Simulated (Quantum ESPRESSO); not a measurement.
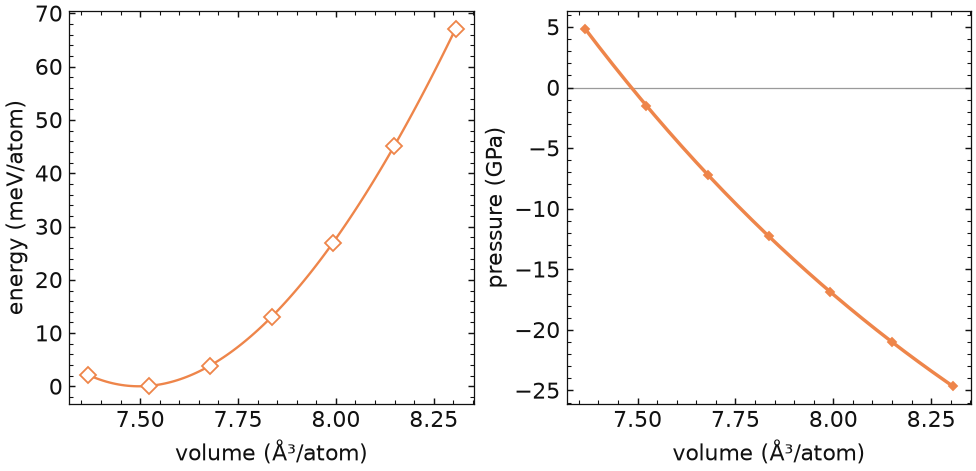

How it was computed, with Quantum ESPRESSO 7.5: plane-wave DFT, no spin polarisation; energies at scaled volumes of the given cell, shape and fractions fixed, counted from the fit's minimum, third-order Birch-Murnaghan fit. Level: LDA.

| setting | value |
| --- | --- |
| k mesh | 9×9×9 |
| occupations | Fermi–Dirac |
| smearing width | 0.05 eV |
| potentials | GBRV 1.5 LDA |
| wave cutoff | 612.3 eV |
| density cutoff | 4898 eV |

Cell as given: a = 4.109 Å, b = 4.109 Å, c = 4.109 Å, α = 122.55°, β = 122.55°, γ = 85.63°; 6 atoms.

Energy and pressure against volume for CO₂, space group I-42d (No. 122).

A third-order Birch–Murnaghan fit gives V0 = 7.50 Å³/atom, B0 = 295 GPa and B′ = 4.3. The energy is 2.18 meV/atom at volume 7.3655 Å³/atom and 67.14 meV/atom at 8.3058 Å³/atom; the lowest computed point is at volume 7.5222 Å³/atom (0.08 meV/atom). The pressure falls from 4.87 GPa at volume 7.3655 Å³/atom to −24.66 GPa at 8.3058 Å³/atom, and changes sign near 7.49 Å³/atom.

Note: the atomic fractions, and in a volume scan the shape, are frozen while scaling, which makes layered, chain and framework solids too stiff.

Cost: the LDA equation of state behind this (6 atoms in its input) took 3.5 min (wall time) on 2 MPI ranks of Arm Neoverse V1. Launch command: `OMP_NUM_THREADS=1 mpirun -n 2 pw.x -nk 2 -in pw.in > pw.out`. The host was shared with other jobs, which can slow a run.
